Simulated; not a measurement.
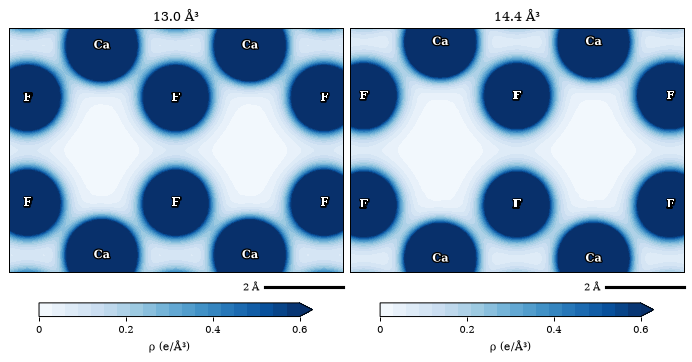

CaF₂. The valence electron density of cells scaled evenly to different volumes (given per atom above each panel), on the (011̄) plane of each (indices in the axes of the cell below), at one length scale and on one colour scale.

Level of theory: Kohn-Sham DFT of a periodic cell, BLYP, built-in PAW.

The largest cell:

```
Ca F
1.0
     0.00000    2.78456    2.78456
     2.78456    0.00000    2.78456
     2.78456    2.78456    0.00000
Ca F
1 2
Direct
  0.00000 0.00000 0.00000
  0.75000 0.75000 0.75000
  0.25000 0.25000 0.25000
```

| volume (Å³/atom) | Ca–F contact in the plane (Å) | ρ at its midpoint (e/Å³) | pressure (GPa) | gap on the mesh (eV) | 
| --- | --- | --- | --- | --- |
| 13.04 | 2.333 | 0.241 | 8.2 | 7.66 | 
| 13.58 | 2.365 | ? | ? | ? | 
| 14.39 | 2.412 | 0.199 | −0.8 | 7.05 | 

What values belong in the row with question marks?

Answer. Over the known rows ln ρ falls by 2.42 per Å of Ca–F distance (the line through the two), which gives 0.223 e/Å³ at 2.365 Å; the calculation gives 0.223 e/Å³. For the pressure, a straight line in volume between the neighbouring rows gives 4.6 GPa; the calculation gives 4.0, lower because pressure rises ever faster on compression. For the gap on the mesh, a straight line in volume between the neighbouring rows gives 7.42 eV; the calculation gives 7.40.

Timing: 3 timed runs behind this (BLYP single point; inputs of 3 atoms) took 0.91 to 1.4 s of wall time each, on 2 threads of Arm Neoverse V1. Launch command: `dft run input.yaml --threads 2 --pin off --max-ram 5120MiB --backend cpu --events-out ev --progress --plain --runs-dir out`. The hosts were shared with other jobs. The program was a development build.
